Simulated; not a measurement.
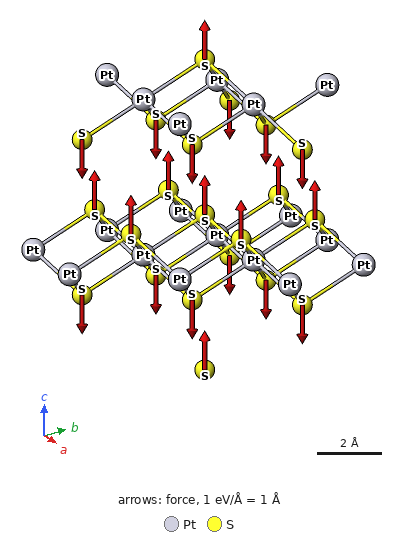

Starting geometry of a crystal of PtS$_{2}$ (set up in P-3m1) with the computed forces as red arrows. The picture is a ball-and-stick view of the atoms within 5.8 Å of the atom that moves most (axes of the cell of the calculation), seen slightly off an axis.

Case: the database's cell, atoms relaxed.

Method: DFT PBE+D3(BJ), scalar-relativistic, plane waves, PAW. (plane-wave cutoff 420 eV; k-point mesh 12 × 12 × 8; occupations gaussian; smearing width 0.01 eV; no spin polarisation; atoms relaxed in a fixed cell; force threshold 0.01 eV/Å; at most 40 steps)

Is this structure relaxed? If not, where do the atoms go?

It isn't relaxed: the largest force vector, on S atoms, is 1.29 eV/Å. The atoms end up moving mostly along the starting forces (cosine between the two patterns 1.00). The energy falls by 38.8 meV per atom in 2 accepted moves (3 points after the start). The largest force component goes from 1.3 to 0.0009 eV/Å. 1 step only repeated the SCF at the same geometry. The largest moves, 0.092 Å, are those of S atoms. Pt stays in place. The cell stays as it was. Some distances before and after: Pt–S 2.344 → 2.390 Å. Among the angles between lasting bonds that change: Pt–S–Pt 98.2° → 95.7°, S–Pt–S 81.8° → 84.3°, S–Pt–S 98.2° → 95.7°. The space group stays P-3m1 (No. 164).

Run time: the PBE+D3(BJ) relaxation behind this (3 atoms in its input) took 11 s of wall time on one thread of Intel Xeon 6975P-C (Granite Rapids), with a peak memory of 0.48 GiB. Command: `dft run input.yaml --threads 1 --pin off --max-ram 2560MiB --backend cpu --events-out ev --progress --plain --runs-dir out`. The host was shared with other jobs. The program was a development build.
